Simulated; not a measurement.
# AlAs: a changed input and its effect

System: AlAs (P3m1, 4 atoms in the cell).
Method of the first run: DFT PBEsol, scalar-relativistic, plane waves, PAW, no spin polarisation.

The structure derives from a Materials Project entry. Text and figures count atoms from 1; the logs count them from 0 in places.

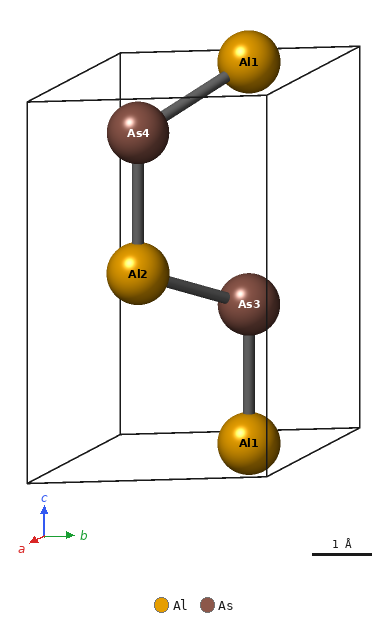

Fig. 1: The structure as given in the input (ball-and-stick view of the cell of the calculation, seen slightly off an axis; atoms are numbered from 1 in the order of the input). Near neighbours in the crystal (not all of them lie inside the picture): Al has 4 As at 2.42 to 2.53 Å; As has 4 Al at 2.42 to 2.53 Å.

## The input, the first run
```yaml
crystal:
  lattice:
    - [4.0935685885, 0.0, 0.0]
    - [-2.0467842943, 3.5451343898, 0.0]
    - [0.0, 0.0, 6.6289803229]
  atoms:
    - { symbol: Al, position: [0.33333333, 0.66666667, 0.0076646068] }
    - { symbol: Al, position: [0.66666667, 0.33333333, 0.5017318137] }
    - { symbol: As, position: [0.33333333, 0.66666667, 0.3720489918] }
    - { symbol: As, position: [0.66666667, 0.33333333, 0.8705545877] }
basis:
  ecutwfc: 420
kpoints:
  mp_grid: { grid: [9, 9, 4] }
hamiltonian:
  xc: pbesol
scf:
  occupations: { method: gaussian, width: 0.02 }
output:
  forces: true
  stress: true
  eigenvalues: true
  populations: true
```

Command:
```bash
dft run input.yaml --threads 1 --pin off --max-ram 1331MiB --backend cpu --events-out ev --progress --plain --runs-dir out
```

Hardware: 1 thread of an x86-64 CPU, shared host.

## Output, shortened to warnings, some set-up lines, iterations and results (the first run)
```
Basis set: ecut = 420 eV, 1835 PW (Γ), exchange–correlation on 60×60×90 points (8 copies of the dense FFT grid, shifted against one another)
Symmetry: 6 space group operations
k-points: 43 of 324 (time reversal used)
Initial density: superposition of atomic densities (neutral atoms: chi_scale 0, normalization atom), corrected by the library's trained network
[...]
SCF iter   1: F=—  HF=-10676.771920 eV  |F-HF|=—  |Δ(HF+E_count)|=         —  Δρ=2.51e-3  dr2=1.09e-2  ethr=1.77e-3  ⟨swp⟩=6.2  Hψ=4682  notcnv=0
SCF iter   2: F=—  HF=-10676.769090 eV  |F-HF|=—  |Δ(HF+E_count)|=   2.83e-3  Δρ=1.48e-3  dr2=3.68e-3  ethr=3.01e-5  ⟨swp⟩=2.3  Hψ=1584  notcnv=0
SCF iter   3: F=—  HF=-10676.768586 eV  |F-HF|=—  |Δ(HF+E_count)|=   5.03e-4  Δρ=3.79e-4  dr2=2.89e-4  ethr=1.02e-5  ⟨swp⟩=2.6  Hψ=1371  notcnv=0
SCF iter   4: F=—  HF=-10676.768597 eV  |F-HF|=—  |Δ(HF+E_count)|=   1.05e-5  Δρ=1.32e-4  dr2=2.05e-5  ethr=8.03e-7  ⟨swp⟩=2.0  Hψ=1720  notcnv=0
SCF iter   5: F=—  HF=-10676.768661 eV  |F-HF|=—  |Δ(HF+E_count)|=   6.43e-5  Δρ=3.19e-5  dr2=1.22e-6  ethr=5.69e-8  ⟨swp⟩=2.0  Hψ=1720  notcnv=0
SCF iter   6: F=—  HF=-10676.768661 eV  |F-HF|=—  |Δ(HF+E_count)|=   1.73e-7  Δρ=9.39e-6  dr2=1.11e-7  ethr=3.39e-9  ⟨swp⟩=2.0  Hψ=1720  notcnv=0
SCF iter   7: F=-10676.768661 eV  HF=-10676.768661 eV  |F-HF|=2.85e-8  |Δ(HF+E_count)|=   2.71e-7  Δρ=3.10e-6  dr2=1.68e-8  ethr=2.78e-10  ⟨swp⟩=5.0  Hψ=3684  notcnv=0
SCF 1 converged in 7 iterations: F = -10676.768661 eV  dr2 = 1.68e-8
SCF converged after 7 iterations
Free energy (F): -10676.768661 eV
Harris-Foulkes:  -10676.768661 eV  (|F-HF|=2.85e-8)
Internal energy: -10676.768661 eV  (E = F + TS)
E sigma→0 (E₀):  -10676.768661 eV
Fermi energy:    6.512417 eV
--- Per-component energies (eV) ---
  E_band       = -557.383558
  E_kinetic    = 250.259592
  E_local      = -4326.913961  (includes V_loc(G=0)·N_el)
  E_nonlocal   = -1315.653933
  E_hartree    = 2298.239769
  E_xc         = -234.510932
  E_vxc        = -214.800821  (∫ρ·V_xc dr)
  E_paw        = -4496.358283  (= ΣΔE_a)
  E_vpaw       = 453.247722  (= ΣTr[D̂ρ^β])
  E_aug_tail   = 0.000013  (compensation charges beyond the density's cutoff)
  E_ewald      = -2853.802061
  E_core_change = 1.971135  (= ΣΔE_core)
  E_smearing   = -0.000000  (= −TS)
  E_closure    = 0.000000  (closes the sum)
  Σ components = -10676.768661   (vs F -10676.768661, Δ=0.00e0)
--- Forces (eV/Å), atoms counted from 1 ---
  atom   1  Al     0.00000000    -0.00000000    -0.84563273
  atom   2  Al    -0.00000000     0.00000000    -0.34775192
  atom   3  As    -0.00000000    -0.00000000     0.59072771
  atom   4  As    -0.00000000    -0.00000000     0.60267022
  max |Σ_I F_I| component: 1.33e-5 eV/Å
--- Stress (GPa, compression-positive) ---
       -4.563492       0.000000      -0.000000
        0.000000      -4.563492       0.000000
       -0.000000       0.000000      -0.426237
  P = ⅓ Tr σ = -3.1844 GPa (-31.844 kbar)
--- Löwdin populations: 4 sites ---
  site symbol       q [e]
     0     Al      2.6105
     1     Al      2.5992
     2     As     15.3456
     3     As     15.3445
  spilling = 0.002784 (of n_electrons = 36.000000)
```

For the second run the input was changed thus:
```diff
-    - [4.0935685885, 0.0, 0.0]
-    - [-2.0467842943, 3.5451343898, 0.0]
-    - [0.0, 0.0, 6.6289803229]
+    - [3.9409573033, -0.0200119703, -0.0061636868]
+    - [-1.9878095263, 3.423252419, 0.0040177106]
+    - [-0.0101298197, 0.0017760074, 6.5099878304]
-    - { symbol: Al, position: [0.33333333, 0.66666667, 0.0076646068] }
-    - { symbol: Al, position: [0.66666667, 0.33333333, 0.5017318137] }
-    - { symbol: As, position: [0.33333333, 0.66666667, 0.3720489918] }
-    - { symbol: As, position: [0.66666667, 0.33333333, 0.8705545877] }
+    - { symbol: Al, position: [0.3318608411, 0.6630171139, 0.0033343404] }
+    - { symbol: Al, position: [0.6558208726, 0.3354624782, 0.4969233872] }
+    - { symbol: As, position: [0.3221370982, 0.667835105, 0.3757715589] }
+    - { symbol: As, position: [0.6901811881, 0.333685303, 0.8759707135] }
```

Predict how the results change.

With the same functional and potentials, the second run lies 1.1 meV per atom higher. The gap on the mesh goes from 1.40 to 1.61 eV. The pressure goes from −3.18 to 3.54 GPa. The largest force goes from 0.846 to 1.137 eV/Å. The volume per atom goes from 24.05 to 21.89 Å³. The SCF takes 6 iterations against 7. The irreducible k-points go from 43 to 163. The plane waves at Γ go from 1835 to 1739.

## Output, shortened to warnings, some set-up lines, iterations and results (the second run)
```
Basis set: ecut = 420 eV, 1739 PW (Γ), exchange–correlation on 54×54×90 points (8 copies of the dense FFT grid, shifted against one another)
Symmetry: 1 space group operations
k-points: 163 of 324 (time reversal used)
Initial density: superposition of atomic densities (neutral atoms: chi_scale 0, normalization atom), corrected by the library's trained network
[...]
SCF iter   1: F=—  HF=-10676.767077 eV  |F-HF|=—  |Δ(HF+E_count)|=         —  Δρ=2.39e-3  dr2=8.24e-3  ethr=1.77e-3  ⟨swp⟩=6.3  Hψ=17945  notcnv=0
SCF iter   2: F=—  HF=-10676.764616 eV  |F-HF|=—  |Δ(HF+E_count)|=   2.46e-3  Δρ=1.41e-3  dr2=2.71e-3  ethr=2.29e-5  ⟨swp⟩=2.9  Hψ=8386  notcnv=0
SCF iter   3: F=—  HF=-10676.764280 eV  |F-HF|=—  |Δ(HF+E_count)|=   3.36e-4  Δρ=4.07e-4  dr2=2.72e-4  ethr=7.54e-6  ⟨swp⟩=2.0  Hψ=4892  notcnv=0
SCF iter   4: F=—  HF=-10676.764279 eV  |F-HF|=—  |Δ(HF+E_count)|=   1.17e-6  Δρ=1.15e-4  dr2=1.32e-5  ethr=7.56e-7  ⟨swp⟩=3.0  Hψ=6506  notcnv=0
SCF iter   5: F=—  HF=-10676.764292 eV  |F-HF|=—  |Δ(HF+E_count)|=   1.28e-5  Δρ=2.46e-5  dr2=6.35e-7  ethr=3.67e-8  ⟨swp⟩=2.0  Hψ=5713  notcnv=0
SCF iter   6: F=-10676.764292 eV  HF=-10676.764292 eV  |F-HF|=7.93e-8  |Δ(HF+E_count)|=   1.41e-7  Δρ=8.73e-6  dr2=7.95e-8  ethr=2.78e-10  ⟨swp⟩=6.0  Hψ=16250  notcnv=0
SCF 1 converged in 6 iterations: F = -10676.764292 eV  dr2 = 7.95e-8
SCF converged after 6 iterations
Free energy (F): -10676.764292 eV
Harris-Foulkes:  -10676.764292 eV  (|F-HF|=7.93e-8)
Internal energy: -10676.764292 eV  (E = F + TS)
E sigma→0 (E₀):  -10676.764292 eV
Fermi energy:    7.623125 eV
--- Per-component energies (eV) ---
  E_band       = -524.497124
  E_kinetic    = 255.717804
  E_local      = -4182.200379  (includes V_loc(G=0)·N_el)
  E_nonlocal   = -1315.020235
  E_hartree    = 2240.896633
  E_xc         = -237.116975
  E_vxc        = -218.148478  (∫ρ·V_xc dr)
  E_paw        = -4496.544801  (= ΣΔE_a)
  E_vpaw       = 453.354367  (= ΣTr[D̂ρ^β])
  E_aug_tail   = 0.000009  (compensation charges beyond the density's cutoff)
  E_ewald      = -2944.467484
  E_core_change = 1.971135  (= ΣΔE_core)
  E_smearing   = -0.000000  (= −TS)
  E_closure    = -0.000000  (closes the sum)
  Σ components = -10676.764292   (vs F -10676.764292, Δ=0.00e0)
--- Forces (eV/Å), atoms counted from 1 ---
  atom   1  Al     0.97696919     0.25035009    -0.05478093
  atom   2  Al     0.00445867    -0.03796783     0.42335582
  atom   3  As     0.08984559     0.03045808    -0.07356004
  atom   4  As    -1.07128359    -0.24284186    -0.29498436
  max |Σ_I F_I| component: 3.05e-5 eV/Å
--- Stress (GPa, compression-positive) ---
        4.385347       2.277457       1.148314
        2.277459       3.734443       0.251779
        1.148310       0.251782       2.502673
  P = ⅓ Tr σ = 3.5408 GPa (35.408 kbar)
--- Löwdin populations: 4 sites ---
  site symbol       q [e]
     0     Al      2.5892
     1     Al      2.5800
     2     As     15.3624
     3     As     15.3630
  spilling = 0.002927 (of n_electrons = 36.000000)
```

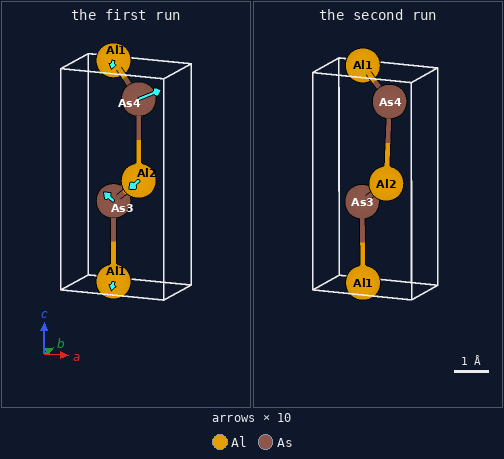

Fig. 2: The two input geometries at one scale (ball-and-stick view of the cell of the calculation, seen slightly off an axis). The teal arrows on the first give the shifts of the atoms relative to the cell, with their mean removed, magnified 10 times. The atom that moves furthest relative to the cell is As4 (0.098 Å). By element the largest moves are As 0.098 Å, Al 0.057 Å. (The mean shift of all atoms is removed.) Cell: a 4.094 → 3.941 Å (−3.7 %), b 4.094 → 3.959 Å (−3.3 %), c 6.629 → 6.510 Å (−1.8 %), α 90.0° → 89.9°, β 90.0° → 90.2°, γ 120.0° → 120.4°. Volume −9.0 %. Among the contacts that change: Al1–As4 2.532 → 2.331 Å, Al2–As3 2.515 → 2.399 Å, Al2–As4 2.445 → 2.471 Å, Al1–As3 2.415 → 2.425 Å.

## The two runs side by side

```tsv
quantity	the first run	the second run
outcome	converged	converged
free energy per atom (eV)	−2669.1922	−2669.1911
gap on the mesh (eV)	1.40	1.61
pressure (GPa)	−3.18	3.54
volume per atom (Å³)	24.05	21.89
largest force (eV/Å)	0.846	1.137
SCF iterations	7	6
irreducible k-points	43	163
plane waves at Γ	1835	1739
wall time (shared host)	18 s	58 s
```
